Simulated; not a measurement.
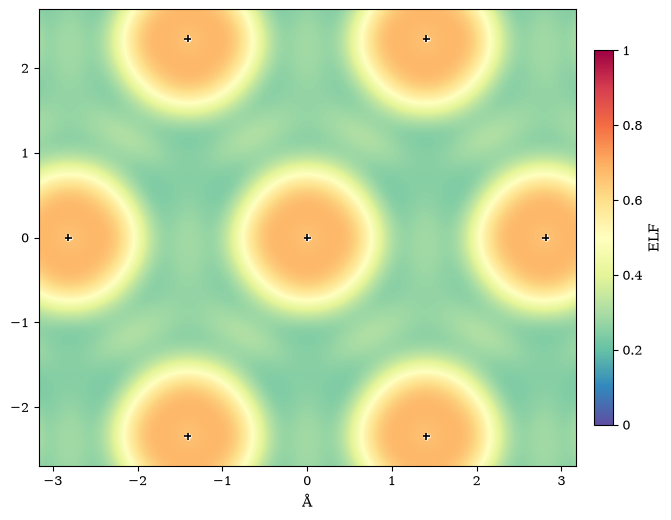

The ELF on a plane through atoms (crosses mark nuclei in the plane).

Level of theory: DFT PBEsol, scalar-relativistic, plane waves, PAW.

Candidates:
A. W3N4, a = 4.18 Å, b = 4.18 Å, c = 4.18 Å, α = 90.00°, β = 90.00°, γ = 90.00°. Space group Pm-3m.
B. Pt, a = 2.82 Å, b = 4.69 Å, c = 4.79 Å, α = 90.00°, β = 90.00°, γ = 90.00°. Space group Cmcm; a structure from a database of computed crystals, not necessarily the ambient phase; changed on purpose from its base cell (strain +0.0200 x Voigt [1, -1, 0, 0, 0, 0], atoms carried along); computed pressure about −10 GPa in this cell.
C. AlCu3, a = 5.77 Å, b = 5.77 Å, c = 5.77 Å, α = 90.00°, β = 90.00°, γ = 90.00°. Space group Fm-3m; a structure from a database of computed crystals, not necessarily the ambient phase; computed without spin polarisation.

### Which system is this?

Candidate B: Pt on the (001) plane of the conventional cell, which holds Pt. Pt–Pt (2.73 Å): the ELF is about 0.30 at the midpoint; no localised pair shows between them. Pt–Pt (2.82 Å): the ELF is about 0.30 at the midpoint: no shared electron pair shows on this line.

Wall times: PBEsol cell relaxation (2 runs, 4 to 7 atoms), 14 to 35 s each on 1 to 2 threads; PBEsol single point (2 atoms), 42 s on one thread. They ran on various AMD EPYC, Arm Neoverse and Intel Xeon processors. Each time covers all that its run computed. The hosts were shared, and the program was a development build.
